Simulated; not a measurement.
Structure data:

```
V N
1.0
     2.88975    0.00000    0.00000
    -1.44487    2.50259    0.00000
     0.00000    0.00000    7.29290
V N
3 3
Direct
  0.00000 0.00000 0.00000
  0.66667 0.33333 0.33333
  0.33333 0.66667 0.66667
  0.66667 0.33333 0.83333
  0.33333 0.66667 0.16667
  0.00000 0.00000 0.50000
```

### Characterise the structure given above.

Chemical formula VN. Space group: R-3m (No. 166). Lattice: rhombohedral (trigonal R). Atoms per cell: 6 (3 V, 3 N). The polyhedra are VN6 octahedra; they share corners and edges. V is coordinated by six N in an octahedral arrangement at 2.06 Å. About every N there are six V in an octahedral arrangement at 2.06 Å. Some metal-metal contacts may not be counted. The bonds build a three-dimensional framework.

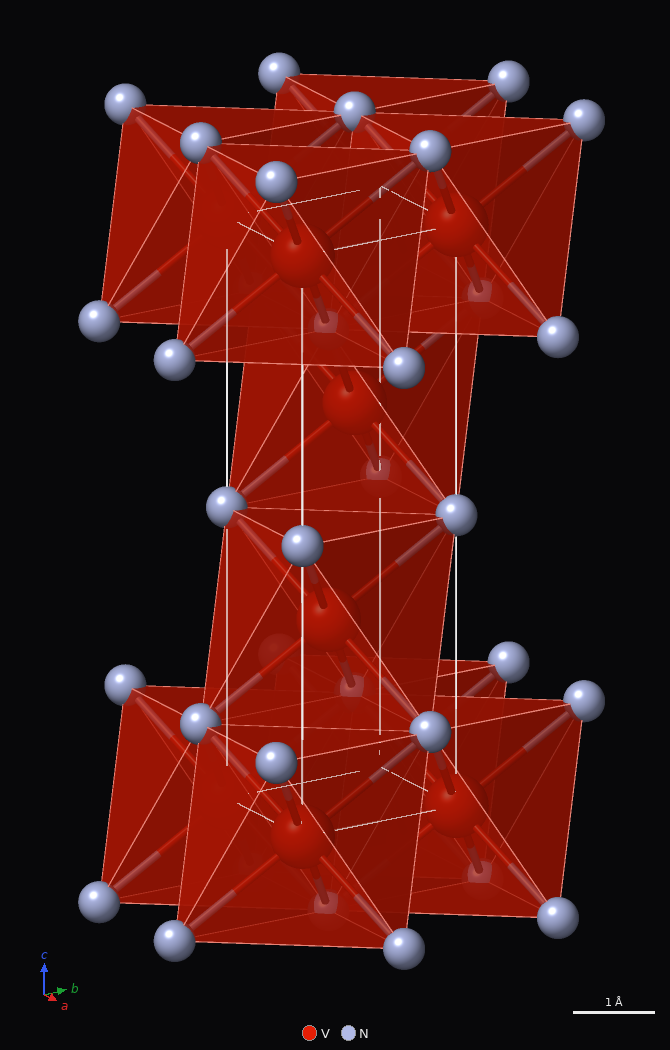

Crystal structure, polyhedral style, seen slightly off an axis. Thin lines show the conventional unit cell, with boundary atoms drawn in all their periodic places. A few atoms beyond the faces are included. Colours: vanadium red, nitrogen light blue.

The cell started as a structure as deposited in the Crystallography Open Database. The cell was then strained or its atoms displaced on purpose. The program was used for an electronic-structure calculation on it.

At this level of theory the cell isn't at rest (stretched, at -12 GPa), so its distances can differ from those at equilibrium, the more so the softer the solid.

Time and hardware: the run behind this (2 atoms in its input) needed 13 s of wall time on one thread of Arm Neoverse V2, with a peak memory of 0.46 GiB. Command: `dft run input.yaml --threads 1 --pin off --max-ram 3072MiB --backend cpu --events-out ev --progress --plain --runs-dir out`. The host was shared with other jobs. The program was a development build.
